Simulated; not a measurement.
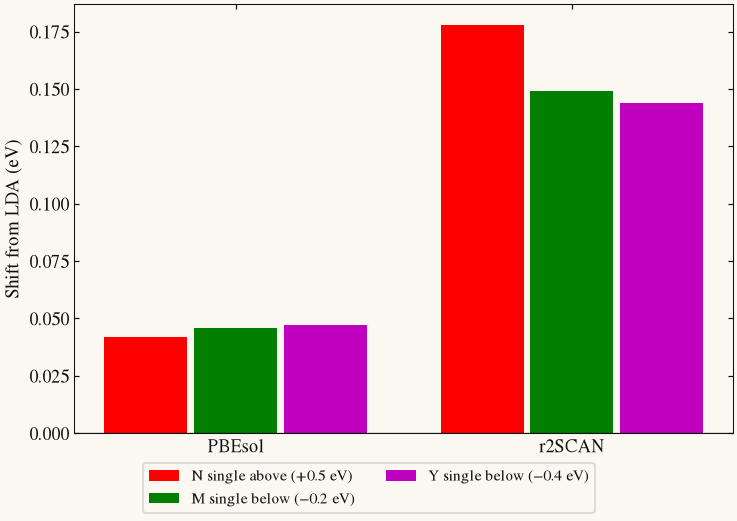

Levels near the Fermi level of Zn, space group C2/m (No. 12), 3 atoms in the primitive cell (a = 2.62 Å, b = 2.62 Å, c = 7.47 Å, α = 100.63°, β = 100.63°, γ = 59.96°), a metal, by three methods on one cell, as shifts from LDA. Each level is counted from the Fermi level of its run and named by k point, degeneracy (spin aside) and side; the legend gives its LDA energy. In reduced coordinates of the cell that was run, N is (−0.5, 0, 0), M is (−0.5, 0, 0.5) and Y is (−0.5, −0.5, 0). The cell is at −5 GPa in LDA.

Q: Which method departs most from LDA, and how?

A: r2SCAN: it moves N single above by +0.18 eV, M single below by +0.15 eV and Y single below by +0.14 eV. At these levels the other method stays within 0.05 eV of LDA.

| method | N single above (eV) | M single below (eV) | Y single below (eV) |
| --- | --- | --- | --- |
| LDA | 0.47 | −0.24 | −0.38 |
| PBEsol | 0.51 | −0.20 | −0.33 |
| r2SCAN | 0.64 | −0.09 | −0.23 |

Settings. LDA: all-electron LAPW, 12×12×4 k mesh, Fermi-Dirac smearing of 0.05 eV. PBEsol: all-electron LAPW, 12×12×4 k mesh, Fermi-Dirac smearing of 0.05 eV. r2SCAN: all-electron LAPW, 12×12×4 k mesh, Fermi-Dirac smearing of 0.05 eV. No run carries moments or holds spin-orbit coupling.

This isn't the form of Zn at room conditions, which is hcp. The Fermi levels are those of this mesh and smearing.

Wall time of the runs with 3 atoms in the input: LDA band structure, 31 s; PBEsol band structure, 32 s; r2SCAN band structure, 35 s. They ran on 2 threads of Arm Neoverse V2. Launch command: `dft run input.yaml --threads 2 --pin off --max-ram 8192MiB --backend cpu --events-out ev --progress --plain --runs-dir out`. Each time covers all that its run computed. The hosts were shared, and the program was a development build.
